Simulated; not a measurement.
Take the following structure.

```cif
data_structure
_symmetry_space_group_name_H-M 'P 1'
_symmetry_Int_Tables_number 1
_cell_length_a 4.1590
_cell_length_b 4.1590
_cell_length_c 2.9985
_cell_angle_alpha 90.000
_cell_angle_beta 90.000
_cell_angle_gamma 90.000
_cell_volume 51.86
loop_
_atom_site_label
_atom_site_type_symbol
_atom_site_fract_x
_atom_site_fract_y
_atom_site_fract_z
_atom_site_occupancy
Cr1 Cr 0.00000 0.00000 0.00000 1
Al1 Al 0.50000 0.50000 0.00000 1
Cr2 Cr 0.00000 0.50000 0.50000 1
Cr3 Cr 0.50000 0.00000 0.50000 1
```

### Say what kind of structure these coordinates give.

This is AlCr3. Space group P4/mmm (No. 123), lattice primitive tetragonal. In the cell are 1 Al, 3 Cr, which makes 1 formula unit. Al bonds to eight Cr in a cubic arrangement at 2.56 Å. Cr takes two kinds of site: 1a with eight Cr in a cubic arrangement at 2.56 Å; 2e with four Cr and four Al in a cubic arrangement (2.56 Å to Cr, 2.56 Å to Al). Some metal-metal contacts may not be counted. The bonds build a three-dimensional framework.

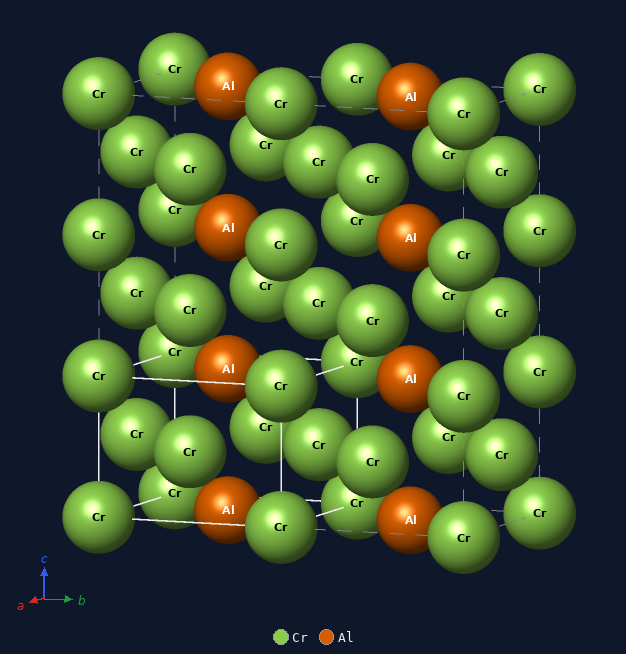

A spheres-only rendering, viewed slightly off an axis. The drawing covers 1×2×3 cells, and the solid lines enclose one conventional unit cell. Colours: aluminium orange, chromium green.

The cell started as a structure listed in the Materials Project, with elements exchanged, so it need not be a known form of the compound. The geometry was optimised with DFT PBE, scalar-relativistic, plane waves, PAW.

Run time: the PBE cell relaxation behind this (8 atoms in its input) needed 4.2 min (wall time) on one thread of Intel Xeon Platinum 8259CL (Skylake/Cascade Lake), with a peak memory of 0.85 GiB. Launch command: `dft run input.yaml --threads 1 --pin off --max-ram 2560MiB --backend cpu --events-out ev --progress --plain --runs-dir out`. The host was shared, and the program was a development build.
